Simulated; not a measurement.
AlAs (interface cell)

Input

```
crystal:
  lattice:
    - [4.0500341478, 0.0, 0.0]
    - [0.0, 9.9205171029, 0.0]
    - [0.0, 0.0, 14.0297298327]
  atoms:
    - { symbol: Al, position: [0.0, 0.0, 0.0] }
    - { symbol: Al, position: [0.0, 0.3333333333, 0.3333333333] }
    - { symbol: As, position: [0.5, 0.75, 0.25] }
    - { symbol: Al, position: [0.0, 0.6666666667, 0.1666666667] }
    - { symbol: As, position: [0.5, 0.0833333333, 0.0833333333] }
    - { symbol: As, position: [0.5, 0.4166666667, 0.4166666667] }
    - { symbol: Al, position: [0.5, 0.0, 0.25] }
    - { symbol: Al, position: [0.0, 0.75, 0.5] }
    - { symbol: As, position: [0.0, 0.0833333333, 0.3333333333] }
    - { symbol: Al, position: [0.5, 0.3333333333, 0.0833333333] }
    - { symbol: Al, position: [0.5, 0.6666666667, 0.4166666667] }
    - { symbol: As, position: [0.0, 0.4166666667, 0.1666666667] }
    - { symbol: As, position: [0.0, 0.0, 0.5] }
    - { symbol: As, position: [1.0, 0.3333333333, 0.8333333333] }
    - { symbol: Al, position: [0.5, 0.75, 0.75] }
    - { symbol: As, position: [1.0, 0.6666666667, 0.6666666667] }
    - { symbol: Al, position: [0.5, 0.0833333333, 0.5833333333] }
    - { symbol: Al, position: [0.5, 0.4166666667, 0.9166666667] }
    - { symbol: As, position: [0.5, 0.0, 0.75] }
    - { symbol: As, position: [0.0, 0.75, 0.0] }
    - { symbol: Al, position: [0.0, 0.0833333333, 0.8333333333] }
    - { symbol: As, position: [0.5, 0.3333333333, 0.5833333333] }
    - { symbol: As, position: [0.5, 0.6666666667, 0.9166666667] }
    - { symbol: Al, position: [1.0, 0.4166666667, 0.6666666667] }
basis:
  ecutwfc: 420
kpoints:
  mp_grid: { grid: [8, 4, 2] }
hamiltonian:
  xc: pbe
scf:
  occupations: { method: gaussian, width: 0.05 }
output:
  forces: true
  stress: true
  eigenvalues: true
  populations: true
  write_density: true
  write_potential: true
  elf: true
  volumetric_format: npy
relax:
  adjacent_minimum: "off"
  f_tol: 0.02
  max_steps: 45
  cell: { fix: [a, b, alpha, beta, gamma], stress_tol: 0.1 }
```

Command:

```sh
dft run input.yaml --threads 4 --pin off --max-ram 11264MiB --backend cpu --events-out ev --progress --plain --runs-dir out
```

The fields are those of the run's last geometry, not of the input's.

Theory: DFT PBE, scalar-relativistic, plane waves, PAW.

What will maps of the valence pseudo-density and electron localisation function show?

Al–Al (2.57 Å): ρ at the midpoint is about 0.33 e/Å³; the ELF peaks at about 0.95 between the atoms.
Al–As (2.50 Å): ρ at the midpoint is about 0.44 e/Å³; the ELF peaks at about 0.90 between the atoms.

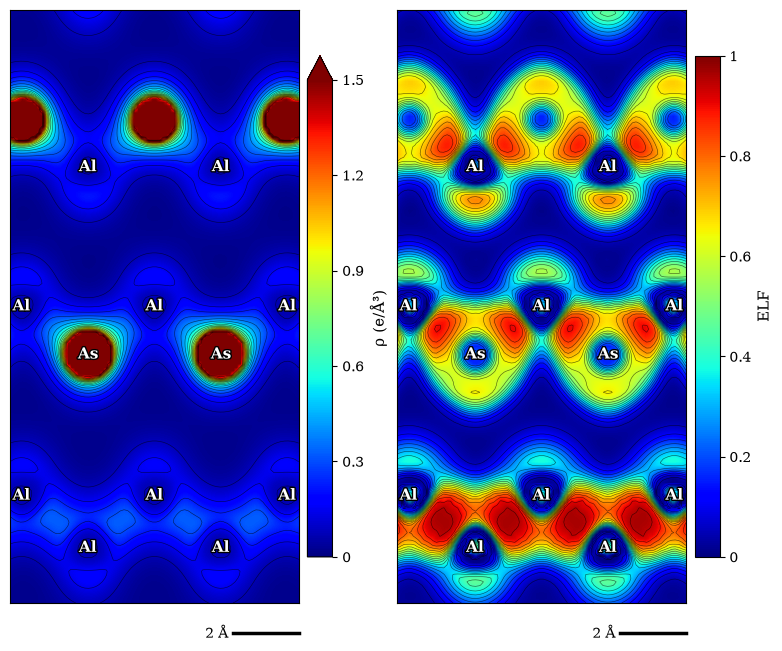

Computed valence pseudo-density and electron localisation function on the (011̄) plane of the calculation cell, in this order. Atoms just off the plane (As, 0.3 Å away) can leave unmarked features too.

Core electrons are frozen (PAW), and the valence fields are smoothed inside the atomic spheres.

Run time: the PBE cell relaxation behind this (24 atoms in its input) took 85 s (wall time) on 4 threads of AMD EPYC 9R45 (Zen 5), with a peak memory of 2.8 GiB. The host was shared, and the program was a development build.
